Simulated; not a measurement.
Given this structure:

```cif
data_structure
_symmetry_space_group_name_H-M 'C m m e'
_symmetry_Int_Tables_number 67
_cell_length_a 3.1836
_cell_length_b 4.5022
_cell_length_c 12.0045
_cell_angle_alpha 90.000
_cell_angle_beta 90.000
_cell_angle_gamma 90.000
_cell_volume 172.06
loop_
_atom_site_label
_atom_site_type_symbol
_atom_site_symmetry_multiplicity
_atom_site_Wyckoff_symbol
_atom_site_fract_x
_atom_site_fract_y
_atom_site_fract_z
_atom_site_occupancy
W1 W 4 g 0.50000 0.25000 0.78128 1
W2 W 4 g 0.50000 0.25000 0.40624 1
```

Describe what this structure looks like.

Answer. The element is tungsten. The lattice is base-centred orthorhombic and the space group Cmme (No. 67). The cell holds eight atoms. W takes two kinds of site: 4g with six W at 2.76 Å; 4g with eight W in a cubic arrangement at 2.76 Å. Some metal-metal contacts may not be counted. The contacts within bonding distance build W layers parallel to (001).

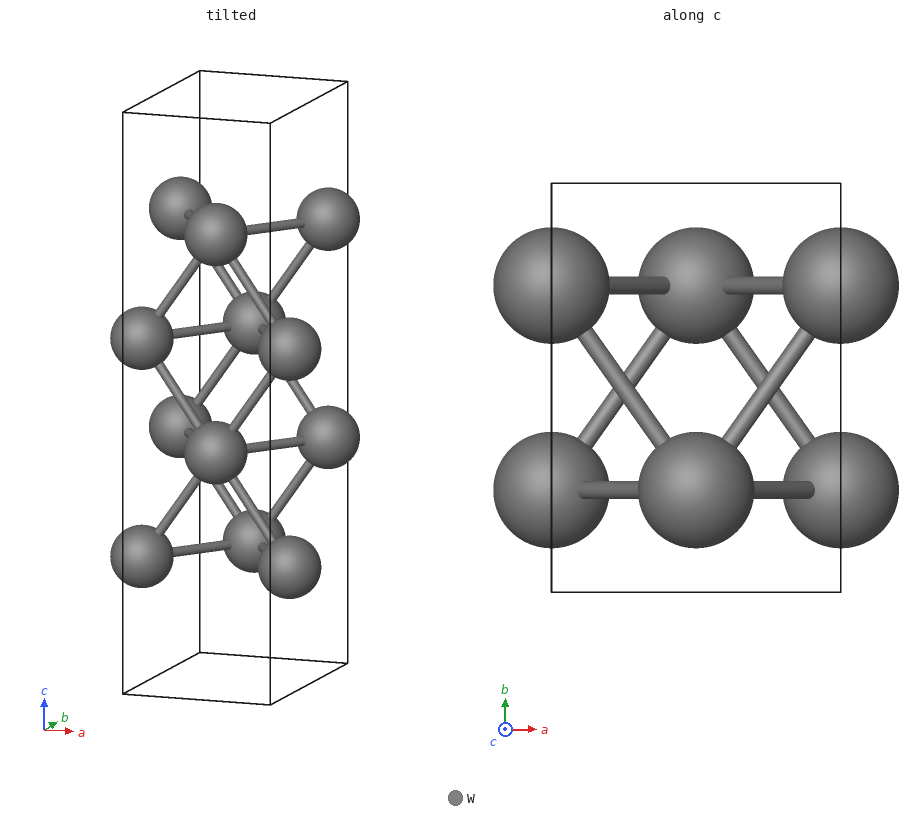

Ball-and-stick drawing of the structure, looking slightly off an axis and along the c axis. The wireframe shows the conventional unit cell. Colours: tungsten grey.

The structure comes from a measured structure from the Crystallography Open Database. The crystal was then opened or pressed together across a cut. It was run through an electronic-structure code as a DFT input.

At this level of theory the cell isn't at rest (stretched, at -9 GPa), so its distances can differ from those at equilibrium, the more so the softer the solid.

The PBE single point behind this (4 atoms in its input) took 28 s of wall time on 2 threads of AMD EPYC 7R32 (Zen 2), with a peak memory of 1.2 GiB. Command: `dft run input.yaml --threads 2 --pin off --max-ram 5120MiB --backend cpu --events-out ev --progress --plain --runs-dir out`. The host was shared, and the program was a development build.
